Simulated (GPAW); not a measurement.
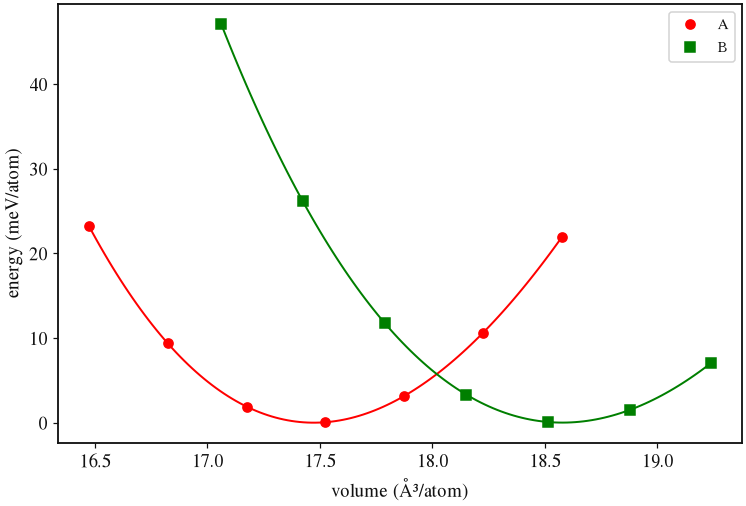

The figure compares two calculations of the energy against volume, each curve from its own zero. The first is for NiTe, space group P6_3/mmc (No. 194).

The cell holds 4 atoms.

Calculation (GPAW 26.7.0): PAW DFT in plane waves, on a grid or in atomic orbitals, collinear spins; energies at scaled volumes of the given cell, shape and fractions fixed, counted from the fit's minimum, third-order Birch-Murnaghan fit. Level: PBE, collinear spin.

k mesh 8×8×5; occupations Fermi–Dirac; smearing width 0.05 eV; potentials GPAW PAW data sets (gpaw data 1.2.1); wave cutoff 600 eV; program settings basis pw.

In the second, Ni is replaced by Co on all its sites, which gives CoTe in the same structure.

**Which of A and B is the second calculation, and what did the change do?**

A. The equilibrium volume falls from 18.58 to 17.47 Å³/atom (−6.0 %) and the bulk modulus rises from 103 to 115 GPa (+12 %).

For both, limits of the calculation: the atomic fractions, and in a volume scan the shape, are frozen while scaling, which makes layered, chain and framework solids too stiff.

V0 and the bulk modulus come from third-order Birch–Murnaghan fits.

Of two timed runs behind this (PBE equation of state; inputs of 4 atoms), the shorter needed 22 min of wall time and the longer 31 min, on one thread of Arm Neoverse V1 or Arm Neoverse V2. The hosts were shared with other jobs.
